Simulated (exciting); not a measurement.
## A series of single points on NbRu

System: NbRu (P4/mmm, 2 atoms in the cell).
Method: Kohn-Sham DFT of a periodic cell, PBEsol, all-electron LAPW+lo, shipped species files, no spin polarisation (exciting sodium).

The 7 runs differ only in the geometry, by an even scaling of the cell at fixed fractional positions. The structure derives from an entry of the Crystallography Open Database.

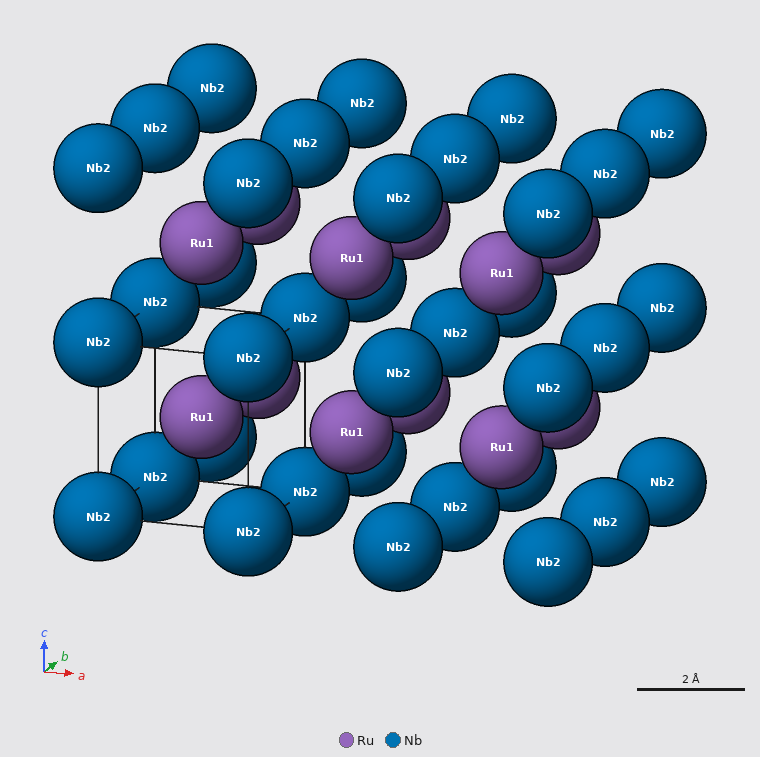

Figure 1. The structure of run 4 (spheres-only view of the cell of the calculation, repeated 3 × 2 × 2, seen slightly off an axis; atoms are numbered from 1 in the order of the input). An atom can appear more than once, as a periodic image.

## Input of run 4
```
<input>
  <title>NbRu</title>
  <structure speciespath="./" tshift="false">
    <crystal scale="1">
      <basevect>5.669178373877 0.000000000000 0.000000000000</basevect>
      <basevect>0.000000000000 5.669178373877 0.000000000000</basevect>
      <basevect>0.000000000000 0.000000000000 6.387274301235</basevect>
    </crystal>
    <species speciesfile="Ru.xml" rmt="2.3">
      <atom coord="0.500000000000 0.500000000000 0.500000000000"/>
    </species>
    <species speciesfile="Nb.xml" rmt="2.3">
      <atom coord="0.000000000000 0.000000000000 0.000000000000"/>
    </species>
  </structure>
  <groundstate do="fromscratch" ngridk="9 9 8" rgkmax="9" gmaxvr="14" lmaxapw="10" lmaxmat="10" lmaxvr="8" xctype="GGA_PBE_SOL" stype="Fermi Dirac" swidth="0.00183747" nempty="18" ValenceRelativity="iora*" epsengy="1e-05" epspot="1e-05" maxscl="60" tforce="true" outputlevel="normal"/>
</input>
```

Command:
```bash
OMP_NUM_THREADS=1 exciting_smp
```

Run 5 has the same physical settings and fractional positions; its lattice vectors (Å) are:
```
   3.019868    0.000000    0.000000
   0.000000    3.019868    0.000000
   0.000000    0.000000    3.402385
```

## Results, with one run withheld

| run | volume per atom (Å³) | free energy per atom, from the lowest run given (meV) |
| --- | --- | --- |
| 1 | 14.297 | 87.27 |
| 2 | 14.602 | 47.86 |
| 3 | 14.906 | 14.60 |
| 4 | 15.210 | 0.00 |
| 5 | 15.514 | ? |
| 6 | 15.818 | 0.42 |
| 7 | 16.123 | 13.97 |

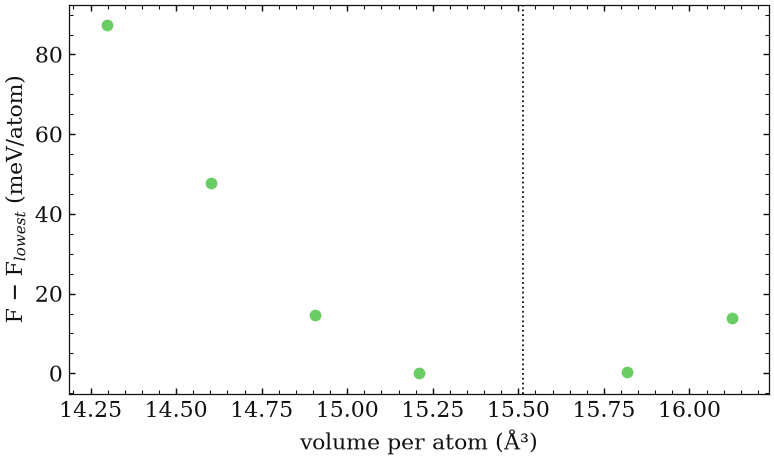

Figure 2. Free energy per atom of the runs given; the dotted line marks run 5.

What should run 5 give?

A cubic polynomial in V^(−2/3) (the Birch–Murnaghan form), fitted to the 6 runs given, misses them by at most 2.24 meV per atom. With x = V^(−2/3) − 0.16342 Å⁻², it reads F = 2.852 + 6247.6 x + 1.1568e+06 x² − 3.9346e+06 x³ (meV per atom). At run 5 it gives −5.51 meV per atom, and the run itself gives −4.44. The fit has its minimum at 15.515 Å³ per atom, where V d²F/dV² gives 282 GPa. Cell shape and fractional positions are held, so this is the stiffness under even scaling; the relaxed bulk modulus wasn't computed.

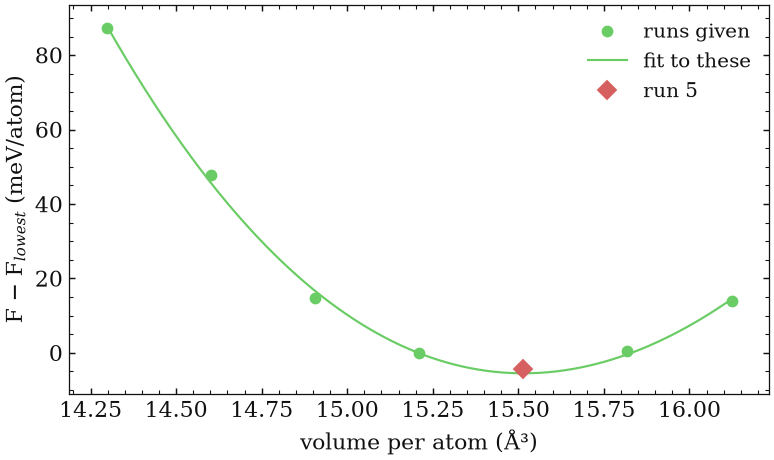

Figure 3. The fit and the withheld run.

## Some lines of the output (run 5)
```
[...]
 Fermi energy                               :         0.50045733
 DOS at Fermi energy (states/Ha/cell)       :        91.41263993
 Absolute change in total energy   (target) :  0.284110E-04  ( 0.100000E-04)
 Total energy                               :     -8347.97119922
 DOS at Fermi energy (states/Ha/cell)       :        91.41259972
 Absolute change in total energy   (target) :  0.107281E-04  ( 0.100000E-04)
 Total energy                               :     -8347.97119947
 DOS at Fermi energy (states/Ha/cell)       :        91.41260824
 Absolute change in total energy   (target) :  0.244119E-06  ( 0.100000E-04)
 Total energy                               :     -8347.97119945
 DOS at Fermi energy (states/Ha/cell)       :        91.41261035
 Absolute change in total energy   (target) :  0.188465E-07  ( 0.100000E-04)
 Total energy                               :     -8347.97119997
 DOS at Fermi energy (states/Ha/cell)       :        91.41261012
```

Wall time of the runs with 2 atoms in the input: PBEsol single point, 1.8 min; PBEsol equation of state (6 runs), 84 s to 2 min each. They ran on one thread of Arm Neoverse V1. Each time covers all that its run computed. The hosts were shared with other jobs, which can slow a run.
